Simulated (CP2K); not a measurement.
# Nb (P-1) in CP2K: further runs, part 2 of 3

CP2K 2026.2.

### Step 4. Band structure, PBEsol

nb_bands.inp reads:

```
&GLOBAL
  PROJECT nb_bands
  RUN_TYPE ENERGY_FORCE
  PRINT_LEVEL LOW
&END GLOBAL
&FORCE_EVAL
  METHOD QS
  STRESS_TENSOR ANALYTICAL
  &DFT
    BASIS_SET_FILE_NAME BASIS_MOLOPT_UZH
    POTENTIAL_FILE_NAME POTENTIAL_UZH
    &MGRID
      CUTOFF 675
      REL_CUTOFF 60
      NGRIDS 5
    &END MGRID
    &QS
      METHOD GPW
      EPS_DEFAULT 1.0E-10
    &END QS
    &KPOINTS
      SCHEME MONKHORST-PACK 12 11 13
      GAMMA_CENTERED T
      SYMMETRY T
      SYMMETRY_BACKEND SPGLIB
    &END KPOINTS
    &SCF
      SCF_GUESS ATOMIC
      EPS_SCF 1.0E-6
      MAX_SCF 100
      ADDED_MOS 11
      CHOLESKY OFF
      EPS_EIGVAL 1.0E-7
      &DIAGONALIZATION ON
        ALGORITHM STANDARD
      &END DIAGONALIZATION
      &MIXING ON
        METHOD BROYDEN_MIXING
        ALPHA 0.4
        BETA 1.5
        NBUFFER 8
      &END MIXING
      &SMEAR ON
        METHOD FERMI_DIRAC
        ELECTRONIC_TEMPERATURE 580.23
      &END SMEAR
    &END SCF
    &XC
      &XC_FUNCTIONAL
        &GGA_X_PBE_SOL
        &END GGA_X_PBE_SOL
        &GGA_C_PBE_SOL
        &END GGA_C_PBE_SOL
      &END XC_FUNCTIONAL
    &END XC
    &PRINT
      &KPOINTS ON
      &END KPOINTS
      &MULLIKEN ON
      &END MULLIKEN
      &MO ON
        ENERGIES T
        OCCUPATION_NUMBERS T
        &EACH
          QS_SCF 0
        &END EACH
        ADD_LAST NUMERIC
      &END MO
      &BAND_STRUCTURE
        FILE_NAME bands.bs
        ADDED_MOS 4
        &KPOINT_SET
          UNITS B_VECTOR
          NPOINTS 6
          SPECIAL_POINT X 0.00000000 0.50000000 0.00000000
          SPECIAL_POINT GAMMA 0.00000000 0.00000000 0.00000000
          SPECIAL_POINT Y 0.00000000 -0.50000000 0.50000000
        &END KPOINT_SET
        &KPOINT_SET
          UNITS B_VECTOR
          NPOINTS 6
          SPECIAL_POINT L 0.00000000 0.00000000 0.50000000
          SPECIAL_POINT GAMMA 0.00000000 0.00000000 0.00000000
          SPECIAL_POINT Z 0.50000000 0.00000000 -0.50000000
        &END KPOINT_SET
        &KPOINT_SET
          UNITS B_VECTOR
          NPOINTS 6
          SPECIAL_POINT N 0.50000000 0.50000000 -0.50000000
          SPECIAL_POINT GAMMA 0.00000000 0.00000000 0.00000000
          SPECIAL_POINT M 0.50000000 -0.50000000 0.00000000
        &END KPOINT_SET
        &KPOINT_SET
          UNITS B_VECTOR
          NPOINTS 6
          SPECIAL_POINT R 0.50000000 0.00000000 0.00000000
          SPECIAL_POINT GAMMA 0.00000000 0.00000000 0.00000000
        &END KPOINT_SET
      &END BAND_STRUCTURE
    &END PRINT
  &END DFT
  &SUBSYS
    &CELL
      A 2.7068216598 0.0000000000 0.0000000000
      B -0.7359983805 3.2752805000 0.0000000000
      C -0.8296139598 -1.9725339830 1.9962226719
      PERIODIC XYZ
    &END CELL
    &COORD
      SCALED
      Nb  0.0000000000 0.0000000000 0.0000000000
    &END COORD
    &KIND Nb
      BASIS_SET TZVP-MOLOPT-PBE-GTH-q13
      POTENTIAL GTH-PBE-q13
    &END KIND
    &PRINT
      &ATOMIC_COORDINATES ON
      &END ATOMIC_COORDINATES
      &CELL ON
      &END CELL
    &END PRINT
  &END SUBSYS
  &PRINT
    &FORCES ON
    &END FORCES
    &STRESS_TENSOR ON
    &END STRESS_TENSOR
  &END PRINT
&END FORCE_EVAL
```

On the command line:

```
$ OMP_NUM_THREADS=1 cp2k.psmp -i nb_bands.inp -o nb_bands.out
```

Run time: 3.6 min. Hardware: 1 thread of Arm Neoverse V1, shared host; peak memory 0.37 GiB.

It converged, with:

```yaml
Free_energy: -1538.5398 eV
Pressure: 7.1 GPa
Band_gap_on_the_k_mesh: none (metal or under the smearing width)
```

Stress tensor (GPa, compression positive):
```
15.49 -0.47 -5.35
-0.47 -7.06 12.41
-5.35 12.41 12.97
```

Levels at the corners of the path, in eV from the Fermi level:
```csv
point,band 2,band 3,band 4,band 5,band 6,band 7,band 8,band 9,band 10,band 11
X,-31.66,-30.00,-29.74,-4.10,-1.90,1.90,2.29,3.45,6.51,12.83
Γ,-30.16,-29.50,-29.32,-6.19,-2.34,-0.28,1.62,3.26,4.90,13.22
Y,-31.15,-29.57,-29.29,-3.98,-0.64,0.08,1.74,4.31,4.77,8.96
L,-31.54,-30.61,-29.80,-4.48,-3.50,3.32,4.95,5.69,7.08,9.66
Γ,-30.16,-29.50,-29.32,-6.19,-2.34,-0.28,1.62,3.26,4.90,13.22
Z,-31.49,-30.51,-29.62,-4.28,-2.76,2.21,3.56,5.38,6.55,11.21
N,-31.56,-30.58,-30.21,-4.45,-3.92,2.91,6.28,6.31,7.29,9.79
Γ,-30.16,-29.50,-29.32,-6.19,-2.34,-0.28,1.62,3.26,4.90,13.22
M,-31.50,-30.09,-29.71,-4.22,-3.23,2.51,3.68,4.88,6.63,12.82
R,-31.72,-30.20,-29.86,-4.32,-1.09,1.13,2.60,2.94,7.28,13.41
Γ,-30.16,-29.50,-29.32,-6.19,-2.34,-0.28,1.62,3.26,4.90,13.22
```

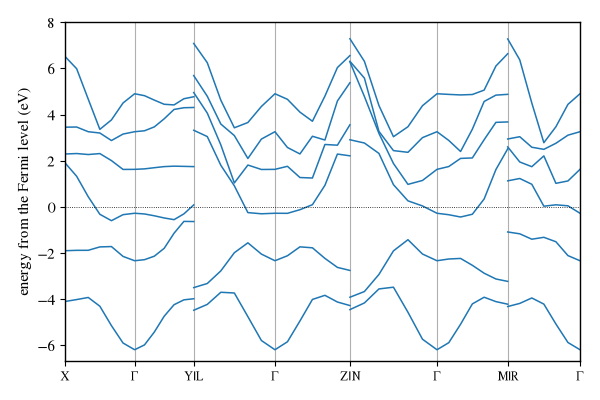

Bands along the path. Deeper bands lie below the picture.

Caveat: the potentials were made for another functional, which shifts forces and pressure; the basis of atomic orbitals isn't converged, which shifts pressures, moduli and gaps.

### Step 5. Band structure, AM05

nb_bands.inp: that of step 4 with these lines changed.

```diff
@@ -49,6 +49,6 @@
       &XC_FUNCTIONAL
-        &GGA_X_PBE_SOL
-        &END GGA_X_PBE_SOL
-        &GGA_C_PBE_SOL
-        &END GGA_C_PBE_SOL
+        &GGA_X_AM05
+        &END GGA_X_AM05
+        &GGA_C_AM05
+        &END GGA_C_AM05
       &END XC_FUNCTIONAL
```

Potentials or basis: POTENTIAL_UZH Nb GTH-PBE-q13; TZVP-MOLOPT-PBE-GTH basis.

On the command line:

```
$ OMP_NUM_THREADS=1 cp2k.psmp -i nb_bands.inp -o nb_bands.out
```

nb_bands.out:

```text

 CP2K| version string:                                       CP2K version 2026.2
 CP2K| Input file name                                              nb_bands.inp

 GLOBAL| Force Environment number                                              1
 GLOBAL| Basis set file name                                    BASIS_MOLOPT_UZH
 GLOBAL| Potential file name                                       POTENTIAL_UZH
 GLOBAL| MM Potential file name                                     MM_POTENTIAL
 GLOBAL| Coordinate file name                                      __STD_INPUT__
 GLOBAL| Method name                                                        CP2K
 GLOBAL| Project name                                                   nb_bands
 GLOBAL| Run type                                                   ENERGY_FORCE
 GLOBAL| FFT library                                                       FFTW3
[... 8 lines left out ...]
 GLOBAL| CPU model name                                                  UNKNOWN

 CELL| Volume [angstrom^3]:                                            17.697712
 CELL| Vector a [angstrom]:       2.707     0.000     0.000   |a| =     2.706822
 CELL| Vector b [angstrom]:      -0.736     3.275     0.000   |b| =     3.356956
 CELL| Vector c [angstrom]:      -0.830    -1.973     1.996   |c| =     2.926441
 CELL| Angle (b,c), alpha [degree]:                                   126.547233
 CELL| Angle (a,c), beta  [degree]:                                   106.468555
 CELL| Angle (a,b), gamma [degree]:                                   102.664736
 CELL| Numerically orthorhombic:                                              NO
 CELL| Periodicity                                                           XYZ

 CELL_REF| Volume [angstrom^3]:                                        17.697712
 CELL_REF| Vector a [angstrom     2.707     0.000     0.000   |a| =     2.706822
 CELL_REF| Vector b [angstrom    -0.736     3.275     0.000   |b| =     3.356956
 CELL_REF| Vector c [angstrom    -0.830    -1.973     1.996   |c| =     2.926441
 CELL_REF| Angle (b,c), alpha [degree]:                               126.547233
 CELL_REF| Angle (a,c), beta  [degree]:                               106.468555
 CELL_REF| Angle (a,b), gamma [degree]:                               102.664736
 CELL_REF| Numerically orthorhombic:                                          NO
 CELL_REF| Periodicity                                                       XYZ
[... 9 lines left out ...]
 TOTAL NUMBERS AND MAXIMUM NUMBERS

  Total number of            - Atomic kinds:                                   1
                             - Atoms:                                          1
                             - Shell sets:                                     1
                             - Shells:                                        11
                             - Primitive Cartesian functions:                  6
                             - Cartesian basis functions:                     41
                             - Spherical basis functions:                     35

  Maximum angular momentum of- Orbital basis functions:                        3
                             - Local part of the GTH pseudopotential:          2
                             - Non-local part of the GTH pseudopotential:      4

 MODULE QUICKSTEP: ATOMIC COORDINATES IN ANGSTROM

   Atom Kind Element         X             Y             Z       Z(eff)     Mass
      1    1 Nb   41      0.000000      0.000000      0.000000  13.0000  92.9064

 SCF PARAMETERS         Density guess:                                    ATOMIC
[... 9 lines left out ...]
                        --------------------------------------------------------
                        level_shift [a.u.]:                             0.000000
                        added MOs                                        11    0
                        --------------------------------------------------------
                        Mixing method:                            BROYDEN_MIXING
                                                charge density mixing in g-space
[... 78 lines left out ...]
     2 Broy./Diag. 0.40E+00   14.7     0.04404592       -57.4088416628 -5.57E-01
     3 Broy./Diag. 0.40E+00   17.3     0.09188691       -56.8538077608  5.55E-01
     4 Broy./Diag. 0.40E+00   19.7     0.01207632       -56.4877570335  3.66E-01
     5 Broy./Diag. 0.40E+00   15.6     0.00295071       -56.5114912408 -2.37E-02
     6 Broy./Diag. 0.40E+00   14.4     0.00100967       -56.5077634002  3.73E-03
     7 Broy./Diag. 0.40E+00   15.2     0.00013170       -56.5077242395  3.92E-05
     8 Broy./Diag. 0.40E+00   16.5     0.00010380       -56.5067948498  9.29E-04
     9 Broy./Diag. 0.40E+00   16.4     0.00001043       -56.5067710087  2.38E-05
    10 Broy./Diag. 0.40E+00   16.4     0.00000493       -56.5067403357  3.07E-05
    11 Broy./Diag. 0.40E+00   16.2     0.00000111       -56.5067406429 -3.07E-07
    12 Broy./Diag. 0.40E+00   14.3     0.00000098       -56.5067421400 -1.50E-06

  *** SCF run converged in    12 steps ***

  Electronic density on regular grids:        -13.0000000001       -0.0000000001
  Core density on regular grids:               12.9999999991       -0.0000000009
  Total charge density on r-space grids:       -0.0000000009
  Total charge density g-space grids:          -0.0000000009

  Overlap energy of the core charge distribution:               0.00000000000088
  Self energy of the core charge distribution:               -103.20408107975094
  Core Hamiltonian energy:                                     23.50394621127839
  Hartree energy:                                              29.96355703166297
  Exchange-correlation energy:                                 -6.76988076072104
  Electronic entropic energy:                                  -0.00028354249470
  Fermi energy:                                                 0.54728948766169

  Total energy:                                               -56.50674213999963
  Total energy (extrapolated to T->0):                        -56.50660036875228

 MO| EIGENVALUES AND OCCUPATION NUMBERS FOR K POINT 1
 MO|
 MO|  Index      Eigenvalue [a.u.]        Eigenvalue [eV]             Occupation
 MO|      1              -1.436575             -39.091207               2.000000
 MO|      2              -0.598981             -16.299107               2.000000
 MO|      3              -0.577735             -15.720969               2.000000
 MO|      4              -0.561382             -15.275993               2.000000
 MO|      5               0.407044              11.076231               2.000000
 MO|      6               0.424820              11.559943               2.000000
[... 322 lines left out ...]
 MO|     17               1.741805              47.396915               0.000000
 MO|     18               1.779259              48.416111               0.000000
 MO| Sum:                                                              12.000000
 MO| E(Fermi):            0.547289 a.u.         14.892504 eV

 [... the levels of further k-points ...]

 !-----------------------------------------------------------------------------!
                     Mulliken Population Analysis

 #  Atom  Element  Kind  Atomic population                           Net charge
       1     Nb       1         13.000000                             -0.000000
 # Total charge                             13.000000                 -0.000000

 !-----------------------------------------------------------------------------!

 KPOINTS| Band Structure Calculation
 KPOINTS| Number of k-point sets                                               4
 KPOINTS| Number of added MOs/bands                                            4
 KPOINTS| Number of k-points in set    1                                      13
 KPOINTS| In units of b-vector [2pi/Bohr]
 KPOINTS| Special point     1           X     0.000000     0.500000     0.000000
 KPOINTS| Special point     2       GAMMA     0.000000     0.000000     0.000000
 KPOINTS| Special point     3           Y     0.000000    -0.500000     0.500000
 KPOINTS| Number of k-points in set    2                                      13
 KPOINTS| In units of b-vector [2pi/Bohr]
 KPOINTS| Special point     1           L     0.000000     0.000000     0.500000
 KPOINTS| Special point     2       GAMMA     0.000000     0.000000     0.000000
 KPOINTS| Special point     3           Z     0.500000     0.000000    -0.500000
 KPOINTS| Number of k-points in set    3                                      13
 KPOINTS| In units of b-vector [2pi/Bohr]
 KPOINTS| Special point     1           N     0.500000     0.500000    -0.500000
 KPOINTS| Special point     2       GAMMA     0.000000     0.000000     0.000000
 KPOINTS| Special point     3           M     0.500000    -0.500000     0.000000
 KPOINTS| Number of k-points in set    4                                       7
 KPOINTS| In units of b-vector [2pi/Bohr]
 KPOINTS| Special point     1           R     0.500000     0.000000     0.000000
 KPOINTS| Special point     2       GAMMA     0.000000     0.000000     0.000000

 ENERGY| Total FORCE_EVAL ( QS ) energy [hartree]            -56.506742578015647

 FORCES| Atomic forces [hartree/bohr]
 FORCES|   Atom     x               y               z               |f|
 FORCES|      1  2.51620580E-13  6.41731086E-13 -2.40106086E-13   7.29919609E-13
 FORCES| Sum     2.51620580E-13  6.41731086E-13 -2.40106086E-13
 FORCES| Total atomic force                                       7.29919609E-13

 STRESS| Analytical stress tensor [bar]
 STRESS|                        x                   y                   z
 STRESS|      x        1.51841714015E+05  -3.46993569032E+03  -5.42198575433E+04
 STRESS|      y       -3.46993569032E+03  -7.92188433991E+04   1.24471356839E+05
 STRESS|      z       -5.42198575433E+04   1.24471356839E+05   1.25452531636E+05
 STRESS| 1/3 Trace                                             6.60251340842E+04
 STRESS| Determinant                                          -3.58332326435E+15

 STRESS| Eigenvectors and eigenvalues of the analytical stress tensor [bar]
 STRESS|                        1                   2                   3
 STRESS| Eigenvalues  -1.39436619111E+05   1.16030210142E+05   2.21481811222E+05
 STRESS|      x          -0.070472795169      0.802122577808      0.592986471441
 STRESS|      y           0.897178721413      0.310806644204     -0.313798616572
 STRESS|      z          -0.436009090484      0.509900578633     -0.741550721748
```

Run time: 3.6 min. Hardware: 1 thread of Arm Neoverse V1, shared host; peak memory 0.38 GiB.

What came out:

```yaml
Free_energy: -1537.6267 eV
Pressure: 6.6 GPa
Band_gap_on_the_k_mesh: none (metal or under the smearing width)
```

Levels at the corners of the path, in eV from the Fermi level:
| point | band 2 | band 3 | band 4 | band 5 | band 6 | band 7 | band 8 | band 9 | band 10 | band 11 |
| --- | --- | --- | --- | --- | --- | --- | --- | --- | --- | --- |
| X | -31.64 | -29.97 | -29.72 | -4.11 | -1.89 | 1.92 | 2.25 | 3.47 | 6.54 | 12.84 |
| Γ | -30.14 | -29.48 | -29.29 | -6.22 | -2.33 | -0.27 | 1.64 | 3.27 | 4.92 | 13.21 |
| Y | -31.13 | -29.54 | -29.27 | -3.99 | -0.63 | 0.04 | 1.76 | 4.33 | 4.79 | 8.99 |
| L | -31.52 | -30.59 | -29.77 | -4.50 | -3.50 | 3.34 | 4.93 | 5.71 | 7.10 | 9.64 |
| Γ | -30.14 | -29.48 | -29.29 | -6.22 | -2.33 | -0.27 | 1.64 | 3.27 | 4.92 | 13.21 |
| Z | -31.47 | -30.49 | -29.60 | -4.29 | -2.75 | 2.22 | 3.52 | 5.40 | 6.57 | 11.20 |
| N | -31.54 | -30.56 | -30.18 | -4.47 | -3.92 | 2.93 | 6.26 | 6.33 | 7.31 | 9.78 |
| Γ | -30.14 | -29.48 | -29.29 | -6.22 | -2.33 | -0.27 | 1.64 | 3.27 | 4.92 | 13.21 |
| M | -31.48 | -30.07 | -29.69 | -4.23 | -3.23 | 2.48 | 3.70 | 4.90 | 6.66 | 12.84 |
| R | -31.70 | -30.17 | -29.84 | -4.33 | -1.08 | 1.14 | 2.62 | 2.90 | 7.30 | 13.42 |
| Γ | -30.14 | -29.48 | -29.29 | -6.22 | -2.33 | -0.27 | 1.64 | 3.27 | 4.92 | 13.21 |

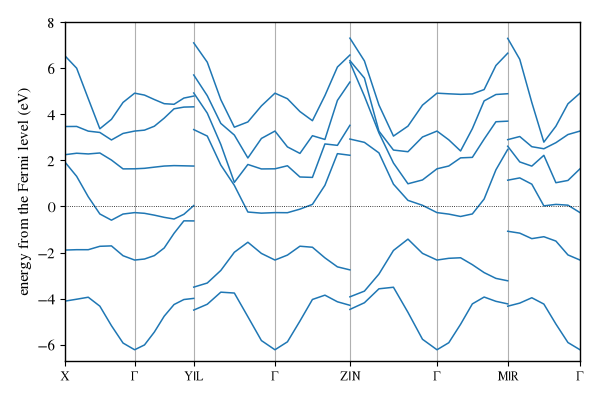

Bands along the path. Deeper bands lie below the picture.

Caveat: the potentials were made for another functional, which shifts forces and pressure; the basis of atomic orbitals isn't converged, which shifts pressures, moduli and gaps.

### Step 6. Band structure, optB88-vdW

nb_bands.inp: that of step 5 with these lines changed.

```diff
@@ -49,7 +49,15 @@
       &XC_FUNCTIONAL
-        &GGA_X_AM05
-        &END GGA_X_AM05
-        &GGA_C_AM05
-        &END GGA_C_AM05
+        &GGA_X_OPTB88_VDW
+        &END GGA_X_OPTB88_VDW
+        &LDA_C_PW
+        &END LDA_C_PW
       &END XC_FUNCTIONAL
+      &VDW_POTENTIAL
+        POTENTIAL_TYPE NON_LOCAL
+        &NON_LOCAL
+          TYPE DRSLL
+          KERNEL_FILE_NAME vdW_kernel_table.dat
+          CUTOFF 300
+        &END NON_LOCAL
+      &END VDW_POTENTIAL
     &END XC
```

Potentials or basis: POTENTIAL_UZH Nb GTH-PBE-q13; TZVP-MOLOPT-PBE-GTH basis.

On the command line:

```
$ OMP_NUM_THREADS=1 cp2k.psmp -i nb_bands.inp -o nb_bands.out
```

Wall time 3.6 min (1 thread of Arm Neoverse V1, shared host); peak memory 0.4 GiB.

It converged, with:

```
Free energy            : -1543.3623 eV
Pressure               : 12.5 GPa
Band gap on the k mesh : none (metal or under the smearing width)
```

Stress tensor (GPa, compression positive):
```
20.76 -0.79 -5.14
-0.79 -1.40 13.01
-5.14 13.01 18.13
```

Levels at the corners of the path, in eV from the Fermi level:
| point | band 4 | band 5 | band 6 | band 7 | band 8 | band 9 |
| --- | --- | --- | --- | --- | --- | --- |
| X | -29.95 | -4.04 | -1.92 | 1.84 | 2.43 | 3.35 |
| Γ | -29.53 | -6.03 | -2.36 | -0.33 | 1.57 | 3.16 |
| Y | -29.51 | -3.90 | -0.68 | 0.22 | 1.69 | 4.19 |
| L | -30.01 | -4.41 | -3.47 | 3.22 | 5.08 | 5.52 |
| Γ | -29.53 | -6.03 | -2.36 | -0.33 | 1.57 | 3.16 |
| Z | -29.83 | -4.22 | -2.75 | 2.15 | 3.69 | 5.21 |
| N | -30.41 | -4.39 | -3.88 | 2.82 | 6.12 | 6.41 |
| Γ | -29.53 | -6.03 | -2.36 | -0.33 | 1.57 | 3.16 |
| M | -29.92 | -4.16 | -3.23 | 2.65 | 3.56 | 4.75 |
| R | -30.07 | -4.25 | -1.12 | 1.08 | 2.52 | 3.08 |
| Γ | -29.53 | -6.03 | -2.36 | -0.33 | 1.57 | 3.16 |

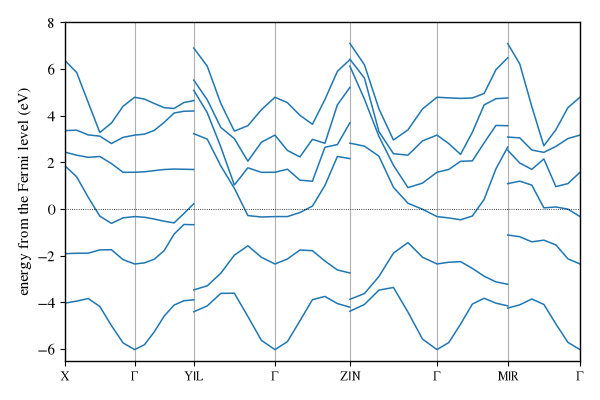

Bands along the path. Deeper bands lie below the picture.

Caveat: the potentials were made for another functional, which shifts forces and pressure; the basis of atomic orbitals isn't converged, which shifts pressures, moduli and gaps.

(Part 2 of 3 ends here.)
